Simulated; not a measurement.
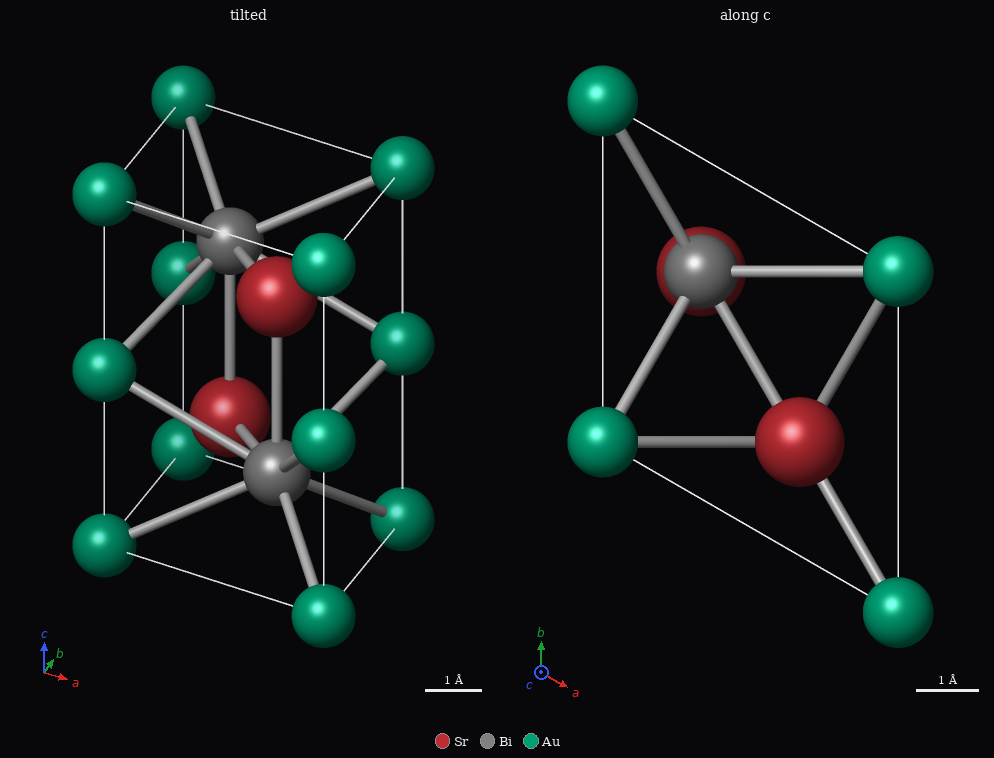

Structure drawing (ball-and-stick), viewed slightly off an axis and along the c axis. The parallelepiped is the conventional unit cell. Cell: a = 5.53 Å, b = 5.53 Å, c = 6.64 Å, α = 90.00°, β = 90.00°, γ = 120.00°.

The cell started as a structure as deposited in the Crystallography Open Database. Earlier steps of the study may have refined or changed the cell and positions. It was run through an electronic-structure code as a DFT input.

What can be read from this drawing?

Formula: SrBiAu. Space group P6_3/mmc (No. 194), lattice primitive hexagonal. The structure is of the kind named ZrBeSi type. With Z = 2, the cell contains 2 Sr, 2 Bi, 2 Au. The Sr atoms are each bonded to five Bi in a trigonal bipyramidal arrangement at about 3.2 to 3.3 Å. Bi bonds to six Au and five Sr (about 3.6 Å to Au, 3.2 to 3.3 Å to Sr). The bonds build a three-dimensional framework.

Level of theory and settings: DFT PBEsol, scalar-relativistic, plane waves, PAW, a cutoff energy of 420 eV, the zone sampled with 9×9×6 points, Gaussian smearing of 0.1 eV, no spin polarisation.

How large a gap does the method give, if there is one?

No gap: in this calculation bands cross the Fermi level.

State the Bader charges by element.

Sr +1.27 e; Bi -0.65 e; Au -0.63 e.

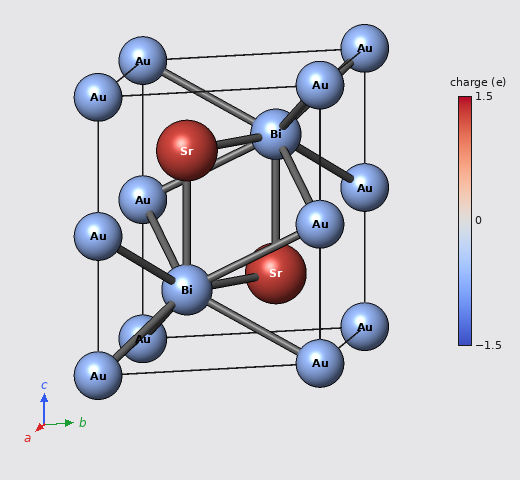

The atoms coloured by those charges. The run's cell of 6 atoms is drawn.

Does this geometry sit at a stationary point of the energy?

No. All forces vanish to within 0.01 eV/Å. The pressure is -2.8 GPa, so the cell would contract.

The PBEsol single point behind this (6 atoms in its input) needed 2.6 min on one thread of Arm Neoverse V1. Command: `dft run input.yaml --threads 1 --pin off --max-ram 2560MiB --backend cpu --events-out ev --progress --plain --runs-dir out`. The host was shared with other jobs. The program was a development build.
